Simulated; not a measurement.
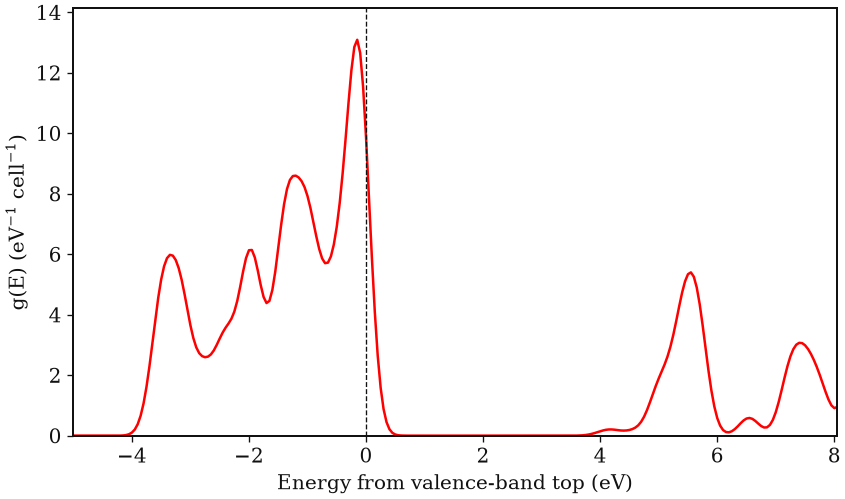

Write a caption that states what the plot shows.

Density of states of CdBr2, space group R-3m (No. 166), 6 atoms in the cell, hydrostatic strain +2.0%. Level of theory: DFT, HSE06, plane waves, PAW, no spin polarisation, 4×4×4 k mesh. Energies are counted from the top of the valence band. The curve is built from the levels of the k mesh with Gaussians 0.4 eV wide, which also blur the band edges.

There is a gap; over the k points computed it is 4.04 eV. The upper group of valence states starts about 3.6 eV under the valence-band top, with a gap beneath it; it holds about 24 electrons a cell. Within the window shown, the tallest peak of the filled states lies 0.1 eV under the valence-band top, at about 13 states per eV and cell.

The k mesh is coarse, so the curve is spiky and fine features aren't converged.

Run time: a run of the HSE06 single point behind this (6 atoms in its input) took 2.6 min on 4 threads of Arm Neoverse V1. The host was shared with other jobs. The program was a development build.
